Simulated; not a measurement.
# Run report: Mg₈GaO₈, nudged elastic band (part 3 of 3)

The same run, continued: Mg₈GaO₈ (defect cell, 17 atoms in the cell); DFT PBE-D3(BJ), scalar-relativistic, plane waves, PAW, PAW set soft_1, spin-polarised; cutoff 420 eV, 3×3×3 k-mesh, Fermi–Dirac smearing of 0.05 eV, collinear spins. The structure derives from an entry of the Crystallography Open Database. It belongs to a series of runs on one base structure; here: band between the two ends.

Geometry of the input (Å; fractional positions):
```
0.0000  4.2081  4.2081
4.2081  0.0000  4.2081
4.2081  4.2081  0.0000
Mg 0.0876  0.0880  0.0880
O  0.2289  0.2293  0.2292
Mg -0.0272  -0.0269  0.5319
O  0.2601  0.2606  0.7201
Mg -0.0272  0.5319  -0.0269
O  0.2601  0.7202  0.2605
Mg -0.0127  0.4893  0.4893
O  0.2779  0.7164  0.7164
Mg 0.5316  -0.0268  -0.0269
O  0.7198  0.2605  0.2605
Mg 0.4889  -0.0123  0.4893
O  0.7161  0.2783  0.7164
Mg 0.4889  0.4893  -0.0123
O  0.7161  0.7165  0.2783
Mg 0.4891  0.4894  0.4894
O  0.7321  0.7325  0.7325
Ga 0.9454  0.9457  0.9457
```

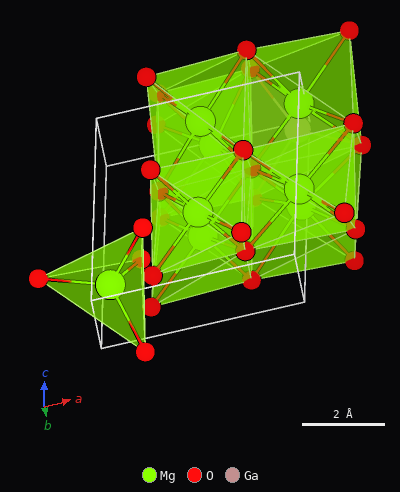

Fig. 1: The structure as given in the input (polyhedral view of the cell of the calculation, seen at an oblique angle; polyhedra are completed across the faces of the cell). An atom can appear more than once, as a periodic image.

**Output, continued**
```
  k-point 1 ↑: bands = ["-63.0548", "-63.0520", "-63.0357", "-63.0331", "-63.0004", "-62.9380", "-61.6132", "-61.6064", "-29.9773", "-29.9165", "-29.8963", "-29.8907", "-29.8736", "-29.8153", "-29.8103", "-29.7858", "-29.7719", "-29.7713", "-29.7642", "-29.7627", "-29.7513", "-29.7433", "-29.7054", "-29.7034", "-29.6463", "-29.5968", "-28.4025", "-28.4020", "-28.3938", "-28.3890", "-28.3844", "-28.3346", "-7.8761", "-7.2570", "-6.9299", "-6.6972", "-6.4825", "-6.3970", "-6.3306", "-6.0987", "-1.8328", "-1.7799", "-1.7447", "-1.6403", "-1.3473", "4.3343", "4.8748", "5.0362", "5.1984", "5.3955", "5.6231", "5.7923", "6.8390", "6.9470", "7.3086", "7.4521", "7.7115", "7.8063", "7.9423", "7.9977", "8.1227", "8.3123", "8.3694", "8.6422", "8.7284", "9.0069", "9.2379", "9.3916", "9.7138", "13.7953", "14.5147", "15.2100", "16.3252", "17.0963", "17.8926", "18.3364", "18.7517", "19.2192", "19.4136", "19.5340", "19.9901", "21.1228", "21.2661", "21.9809", "22.0933", "22.3185", "22.6657", "23.0015"]
  k-point 2 ↑: bands = ["-63.0548", "-63.0520", "-63.0357", "-63.0331", "-63.0004", "-62.9380", "-61.6132", "-61.6064", "-29.9773", "-29.9165", "-29.8963", "-29.8907", "-29.8736", "-29.8153", "-29.8103", "-29.7858", "-29.7719", "-29.7713", "-29.7642", "-29.7627", "-29.7513", "-29.7433", "-29.7054", "-29.7034", "-29.6463", "-29.5968", "-28.4025", "-28.4020", "-28.3938", "-28.3890", "-28.3844", "-28.3346", "-7.8761", "-7.2570", "-6.9299", "-6.6972", "-6.4825", "-6.3970", "-6.3306", "-6.0987", "-1.8328", "-1.7799", "-1.7447", "-1.6403", "-1.3473", "4.3343", "4.8748", "5.0362", "5.1984", "5.3955", "5.6231", "5.7923", "6.8390", "6.9470", "7.3086", "7.4521", "7.7115", "7.8063", "7.9423", "7.9977", "8.1227", "8.3123", "8.3694", "8.6422", "8.7284", "9.0069", "9.2379", "9.3916", "9.7138", "13.7953", "14.5146", "15.2100", "16.3252", "17.0963", "17.8926", "18.3364", "18.7517", "19.2192", "19.4136", "19.5340", "19.9901", "21.1227", "21.2661", "21.9809", "22.0933", "22.3185", "22.6657", "23.0016"]
  k-point 13 ↓: bands = ["-63.0581", "-63.0513", "-63.0412", "-63.0325", "-63.0286", "-62.9703", "-61.6153", "-61.6091", "-30.0209", "-29.9387", "-29.9081", "-29.8909", "-29.8683", "-29.8142", "-29.8025", "-29.7996", "-29.7915", "-29.7833", "-29.7730", "-29.7698", "-29.7590", "-29.7409", "-29.7404", "-29.7281", "-29.6697", "-29.6288", "-28.4025", "-28.3988", "-28.3943", "-28.3935", "-28.3842", "-28.3527", "-7.6324", "-7.4185", "-7.0964", "-7.0103", "-6.5990", "-6.4492", "-6.3458", "-5.9452", "-1.9414", "-1.8404", "-1.7895", "-1.7236", "-1.5813", "3.9139", "5.1020", "5.7051", "5.8007", "5.8116", "5.9903", "6.1534", "6.3689", "6.6561", "6.7630", "6.9799", "7.3288", "7.3577", "7.6364", "7.9324", "8.1484", "8.2500", "8.2964", "8.4754", "8.6655", "8.7707", "8.7948", "9.0327", "9.2718", "12.8048", "13.9311", "15.3418", "17.3605", "17.8593", "18.5555", "18.8709", "18.9227", "19.3950", "19.6780", "20.2200", "20.2784", "20.6082", "20.6493", "20.9796", "21.4295", "21.7332", "21.8269", "22.6877"]
this run last wrote the band of iteration 8 to [file]
--- NEB band (8 images, 8 band iterations, 573 SCF iterations) ---
  forward barrier  = 1.375454 eV
  backward barrier = 1.375483 eV
  lagrangian_above_aufbau_ev (what the smearing adds, to first order; not taken off the barriers): saddle image -0.012003 eV, end points -0.002982 and -0.002938 eV
  climbing image's point = of an order that was not read
  energies are F+E_penalty+E_count in eV, relative to image 0
  image     s (Å)  Δ vs image 0  max|band force component| (eV/Å)     M (μB)  M_abs (μB)
      0    0.0000      0.000000                                 —    -0.9507      0.9935
      1    0.3916      0.133153                          1.921e-2    -0.9448      0.9869
      2    0.7832      0.541584                          9.986e-3    -0.9181      0.9577
      3    1.1748      1.056207                          1.472e-2    -0.8137      0.8478
  *   4    1.5663      1.375454                          2.577e-2    -0.9434      0.9810
      5    2.0894      0.900042                          1.219e-2    -0.8357      0.8711
      6    2.6125      0.250346                          2.713e-2    -0.9386      0.9799
      7    3.1355     -0.000029                                 —    -0.9514      0.9943
  climbing-image geometry (image 4):
  cell:  # Å, volume = 149.0350 Å³
    - [0.0, 4.2081, 4.2081]
    - [4.2081, 0.0, 4.2081]
    - [4.2081, 4.2081, 0.0]
  atoms:
    - { symbol: Mg, position: [0.025668859771235862, 0.06780559476485792, 0.06780014956232801] }
    - { symbol: O, position: [0.24623388067575544, 0.24834155301694924, 0.2483369974765656] }
    - { symbol: Mg, position: [-0.0046927447703416746, 0.010673483329376763, 0.5220006853309409] }
    - { symbol: O, position: [0.24881167581220015, 0.2631343866902242, 0.7395568470778476] }
    - { symbol: Mg, position: [-0.004693480090776303, 0.5220052103466026, 0.010670894648839746] }
    - { symbol: O, position: [0.24881030970917728, 0.7395621349807774, 0.2631311127811943] }
    - { symbol: Mg, position: [0.017425569065987523, 0.49411281877229846, 0.494108751826127] }
    - { symbol: O, position: [0.2513855131998608, 0.7539794606261125, 0.7539758921666975] }
    - { symbol: Mg, position: [0.4720998718714722, -0.06512307964011502, -0.06512642260218748] }
    - { symbol: O, position: [0.7293581218866283, 0.27716411045280104, 0.27715818026713257] }
    - { symbol: Mg, position: [0.5023434163972857, -0.008203422578769742, 0.48008528528021077] }
    - { symbol: O, position: [0.7485393095923442, 0.31540133514616386, 0.6881722235911678] }
    - { symbol: Mg, position: [0.5023444072911374, 0.48008896333953316, -0.008208611564496593] }
    - { symbol: O, position: [0.7485376007981487, 0.6881777797337444, 0.31539940142981826] }
    - { symbol: Mg, position: [0.48036515336964414, 0.5084995842662366, 0.5084955483062115] }
    - { symbol: O, position: [0.7674694281112948, 0.7252481644015825, 0.725244755308436] }
    - { symbol: Ga, position: [0.7510565344518012, 0.9997534366373375, 0.9997496548274529] }
```

**The last band as extended XYZ (Å, eV, eV/Å)**
```
17
Lattice="0.0000 4.2081 4.2081 4.2081 0.0000 4.2081 4.2081 4.2081 0.0000" Properties=species:S:1:pos:R:3:forces:R:3 image=0 energy=-23726.14101
Mg    0.7405    0.7390    0.7391   -0.0083  -0.0078  -0.0079
O     1.9295    1.9279    1.9280   -0.0021  -0.0018  -0.0018
Mg    2.1253    2.1238   -0.2275    0.0065   0.0068  -0.0081
O     4.1269    4.1250    2.1911   -0.0027  -0.0018   0.0087
Mg    2.1254   -0.2276    2.1240    0.0066  -0.0082   0.0068
O     4.1269    2.1909    4.1252   -0.0027   0.0087  -0.0018
Mg    4.1181    2.0056    2.0057   -0.0048   0.0039   0.0039
O     6.0295    4.1843    4.1844   -0.0020   0.0060   0.0061
Mg   -0.2259    2.1240    2.1241   -0.0078   0.0058   0.0058
O     2.1924    4.1251    4.1252    0.0095  -0.0021  -0.0021
Mg    2.0073    4.1165    2.0057    0.0033  -0.0051   0.0034
O     4.1859    6.0281    4.1844    0.0061  -0.0027   0.0064
Mg    2.0073    2.0056    4.1166    0.0034   0.0034  -0.0051
O     4.1859    4.1842    6.0283    0.0061   0.0064  -0.0026
Mg    4.1191    4.1177    4.1178   -0.0041  -0.0051  -0.0051
O     6.1646    6.1628    6.1629   -0.0048  -0.0047  -0.0046
Ga    7.9592    7.9579    7.9581   -0.0021  -0.0017  -0.0019
17
Lattice="0.0000 4.2081 4.2081 4.2081 0.0000 4.2081 4.2081 4.2081 0.0000" Properties=species:S:1:pos:R:3:forces:R:3 image=1 energy=-23726.00786
Mg    0.7527    0.6817    0.6818    0.1033   0.1759   0.1759
O     1.9248    1.9497    1.9498   -0.0309  -0.0943  -0.0943
Mg    2.1714    2.1680   -0.1441   -0.0288  -0.0180  -0.1578
O     4.1095    4.1496    2.1663   -0.0103  -0.0189   0.0170
Mg    2.1714   -0.1442    2.1681   -0.0288  -0.1578  -0.0180
O     4.1095    2.1662    4.1497   -0.0103   0.0170  -0.0189
Mg    4.1192    2.0370    2.0371    0.0152  -0.0729  -0.0729
O     6.1223    4.1933    4.1933   -0.1263  -0.0086  -0.0086
Mg   -0.3291    2.0190    2.0191    0.1837   0.1954   0.1954
O     2.2648    4.1495    4.1496   -0.0473  -0.0586  -0.0586
Mg    1.9882    4.1292    2.0296    0.0537  -0.0065  -0.0408
O     4.1947    5.9923    4.2248    0.0114   0.0321  -0.1447
Mg    1.9882    2.0295    4.1293    0.0537  -0.0408  -0.0065
O     4.1947    4.2247    5.9924    0.0114  -0.1447   0.0321
Mg    4.1822    4.1016    4.1017   -0.0622  -0.0114  -0.0114
O     6.1208    6.2035    6.2036    0.0643  -0.0543  -0.0543
Ga    8.1247    7.8348    7.8349   -0.1520   0.2661   0.2661
17
Lattice="0.0000 4.2081 4.2081 4.2081 0.0000 4.2081 4.2081 4.2081 0.0000" Properties=species:S:1:pos:R:3:forces:R:3 image=2 energy=-23725.59943
Mg    0.7035    0.5875    0.5876    0.2610   0.3221   0.3221
O     1.9614    2.0015    2.0016   -0.1510  -0.1640  -0.1640
Mg    2.2019    2.1774   -0.0634   -0.0150  -0.0032  -0.1967
O     4.1338    4.1588    2.1580   -0.0830  -0.0084   0.0046
Mg    2.2019   -0.0634    2.1775   -0.0150  -0.1967  -0.0032
O     4.1338    2.1580    4.1589   -0.0830   0.0046  -0.0084
Mg    4.1305    2.0753    2.0754    0.0145  -0.1299  -0.1299
O     6.2035    4.1995    4.1995   -0.1839  -0.0390  -0.0390
Mg   -0.4091    1.9133    1.9134    0.3012   0.3424   0.3424
O     2.3103    4.1864    4.1865   -0.0108  -0.0979  -0.0979
Mg    1.9787    4.1341    2.0489    0.0637  -0.0030  -0.0588
O     4.2047    5.9756    4.3012    0.0332  -0.0368  -0.2778
Mg    1.9787    2.0488    4.1342    0.0637  -0.0588  -0.0030
O     4.2047    4.3012    5.9756    0.0332  -0.2778  -0.0368
Mg    4.2296    4.1051    4.1052   -0.0472  -0.0709  -0.0709
O     6.1051    6.2326    6.2327    0.0685  -0.0906  -0.0906
Ga    8.2291    7.6879    7.6879   -0.2499   0.5078   0.5078
17
Lattice="0.0000 4.2081 4.2081 4.2081 0.0000 4.2081 4.2081 4.2081 0.0000" Properties=species:S:1:pos:R:3:forces:R:3 image=3 energy=-23725.08480
Mg    0.6379    0.4873    0.4874    0.2569   0.2937   0.2937
O     2.0251    2.0516    2.0516   -0.1520  -0.0946  -0.0946
Mg    2.2232    2.1782   -0.0042   -0.0094   0.0028  -0.0995
O     4.1760    4.1612    2.1563   -0.0792   0.0058   0.0030
Mg    2.2232   -0.0043    2.1783   -0.0094  -0.0995   0.0028
O     4.1760    2.1563    4.1612   -0.0792   0.0030   0.0058
Mg    4.1430    2.1140    2.1140    0.0054  -0.1302  -0.1302
O     6.2762    4.2113    4.2114   -0.1670  -0.0625  -0.0625
Mg   -0.4823    1.8093    1.8093    0.2804   0.3089   0.3089
O     2.3313    4.2185    4.2186    0.0473  -0.0525  -0.0525
Mg    1.9773    4.1348    2.0661    0.0269   0.0010  -0.0427
O     4.2122    5.9864    4.3846    0.0206  -0.1960  -0.2897
Mg    1.9773    2.0661    4.1348    0.0269  -0.0427   0.0010
O     4.2123    4.3846    5.9864    0.0205  -0.2897  -0.1960
Mg    4.2605    4.1256    4.1257   -0.0096  -0.1191  -0.1191
O     6.1016    6.2602    6.2602    0.0475  -0.0702  -0.0702
Ga    8.3236    7.5328    7.5328   -0.2265   0.5417   0.5417
17
Lattice="0.0000 4.2081 4.2081 4.2081 0.0000 4.2081 4.2081 4.2081 0.0000" Properties=species:S:1:pos:R:3:forces:R:3 image=4 energy=-23724.76556
Mg    0.5706    0.3933    0.3933   -0.0022   0.0049   0.0049
O     2.0901    2.0812    2.0812   -0.0063   0.0022   0.0022
Mg    2.2415    2.1769    0.0252   -0.0003   0.0025   0.0015
O     4.2194    4.1592    2.1543    0.0015   0.0038  -0.0035
Mg    2.2416    0.0252    2.1769   -0.0003   0.0015   0.0025
O     4.2194    2.1543    4.1592    0.0015  -0.0035   0.0038
Mg    4.1585    2.1526    2.1526   -0.0057  -0.0015  -0.0015
O     6.3456    4.2307    4.2307    0.0001   0.0004   0.0004
Mg   -0.5481    1.7126    1.7126    0.0116  -0.0036  -0.0036
O     2.3326    4.2355    4.2355   -0.0080  -0.0033  -0.0033
Mg    1.9857    4.1342    2.0794   -0.0013  -0.0104   0.0006
O     4.2231    6.0458    4.4772   -0.0053  -0.0089  -0.0025
Mg    1.9857    2.0794    4.1342   -0.0013   0.0006  -0.0104
O     4.2232    4.4772    6.0458   -0.0053  -0.0025  -0.0089
Mg    4.2796    4.1612    4.1612    0.0052   0.0018   0.0018
O     6.1038    6.2815    6.2815   -0.0050   0.0042   0.0042
Ga    8.4141    7.3676    7.3676    0.0211   0.0116   0.0115
17
Lattice="0.0000 4.2081 4.2081 4.2081 0.0000 4.2081 4.2081 4.2081 0.0000" Properties=species:S:1:pos:R:3:forces:R:3 image=5 energy=-23725.24097
Mg    0.4754    0.2631    0.2631   -0.3002  -0.3346  -0.3346
O     2.1772    2.1063    2.1063    0.1813   0.0659   0.0659
Mg    2.2453    2.1779    0.0451   -0.0365   0.0057   0.0527
O     4.2706    4.1565    2.1523    0.0867  -0.0040  -0.0047
Mg    2.2453    0.0451    2.1779   -0.0365   0.0527   0.0057
O     4.2706    2.1523    4.1565    0.0867  -0.0047  -0.0040
Mg    4.1798    2.1952    2.1952    0.0096   0.1126   0.1127
O     6.4271    4.2763    4.2763    0.1689   0.1181   0.1181
Mg   -0.6439    1.5856    1.5856   -0.2792  -0.3250  -0.3250
O     2.3300    4.2695    4.2695   -0.0536   0.0851   0.0851
Mg    2.0056    4.1341    2.1268    0.0073  -0.0032   0.1259
O     4.2221    6.1622    4.5412   -0.0478   0.2961   0.1621
Mg    2.0056    2.1268    4.1341    0.0073   0.1259  -0.0032
O     4.2221    4.5412    6.1622   -0.0478   0.1621   0.2961
Mg    4.2929    4.2112    4.2112   -0.0049   0.1335   0.1335
O     6.1047    6.3114    6.3114   -0.0337   0.0751   0.0751
Ga    8.5485    7.1479    7.1478    0.2924  -0.5610  -0.5610
17
Lattice="0.0000 4.2081 4.2081 4.2081 0.0000 4.2081 4.2081 4.2081 0.0000" Properties=species:S:1:pos:R:3:forces:R:3 image=6 energy=-23725.89067
Mg    0.3689    0.1239    0.1238   -0.2474  -0.2631  -0.2631
O     2.2738    2.1182    2.1182    0.1529   0.0183   0.0183
Mg    2.2329    2.1817    0.0691   -0.0559   0.0101   0.0493
O     4.3112    4.1505    2.1592    0.0363  -0.0038   0.0120
Mg    2.2329    0.0692    2.1817   -0.0559   0.0493   0.0101
O     4.3112    2.1592    4.1505    0.0363   0.0120  -0.0038
Mg    4.2252    2.2115    2.2115    0.0519   0.0358   0.0358
O     6.4922    4.3481    4.3480    0.0954   0.1330   0.1330
Mg   -0.7303    1.4540    1.4539   -0.1672  -0.2464  -0.2464
O     2.3122    4.3067    4.3067   -0.0712   0.0691   0.0691
Mg    2.0335    4.1399    2.2200    0.0224   0.0087   0.1824
O     4.2274    6.2700    4.5368   -0.0226   0.2096  -0.0187
Mg    2.0335    2.2201    4.1398    0.0224   0.1824   0.0087
O     4.2274    4.5369    6.2699   -0.0227  -0.0187   0.2096
Mg    4.3024    4.2619    4.2618   -0.0090   0.1021   0.1021
O     6.1416    6.3597    6.3597    0.0491   0.0795   0.0794
Ga    8.6752    6.9454    6.9454    0.1852  -0.3777  -0.3776
17
Lattice="0.0000 4.2081 4.2081 4.2081 0.0000 4.2081 4.2081 4.2081 0.0000" Properties=species:S:1:pos:R:3:forces:R:3 image=7 energy=-23726.14104
Mg    0.2296   -0.0189   -0.0189   -0.0029   0.0008   0.0008
O     2.3897    2.1283    2.1283   -0.0029   0.0039   0.0038
Mg    2.2037    2.1973    0.0992    0.0008  -0.0005   0.0011
O     4.2927    4.1221    2.1883   -0.0003  -0.0007  -0.0011
Mg    2.2037    0.0992    2.1973    0.0007   0.0012  -0.0005
O     4.2927    2.1883    4.1219   -0.0003  -0.0010  -0.0008
Mg    4.3002    2.1956    2.1955   -0.0005  -0.0003  -0.0004
O     6.4902    4.3857    4.3856    0.0008   0.0009   0.0011
Mg   -0.7369    1.3666    1.3665   -0.0020  -0.0020  -0.0018
O     2.2553    4.3589    4.3589   -0.0023  -0.0019  -0.0019
Mg    2.0859    4.1895    2.3334    0.0004   0.0001  -0.0033
O     4.2328    6.3364    4.4931    0.0042   0.0039  -0.0024
Mg    2.0857    2.3334    4.1894    0.0005  -0.0031   0.0001
O     4.2328    4.4932    6.3364    0.0042  -0.0024   0.0038
Mg    4.3018    4.3073    4.3073   -0.0004   0.0009   0.0008
O     6.2267    6.3963    6.3963   -0.0008  -0.0007  -0.0007
Ga    8.8766    6.7718    6.7716    0.0007   0.0008   0.0013
```

**Results in brief**

- outcome: converged
- barrier, forward: 1.375 eV
- barrier, backward: 1.375 eV
- electrons treated: 141
- hardware: 4 threads of Arm Neoverse V2, 24 GiB of memory available, shared host
- wall time: 15 min (CPU time 43 min)
- peak memory: 2 GiB

**Remarks**

Warnings of the run: the hold on the spins was released. The order of the saddle point was not checked.
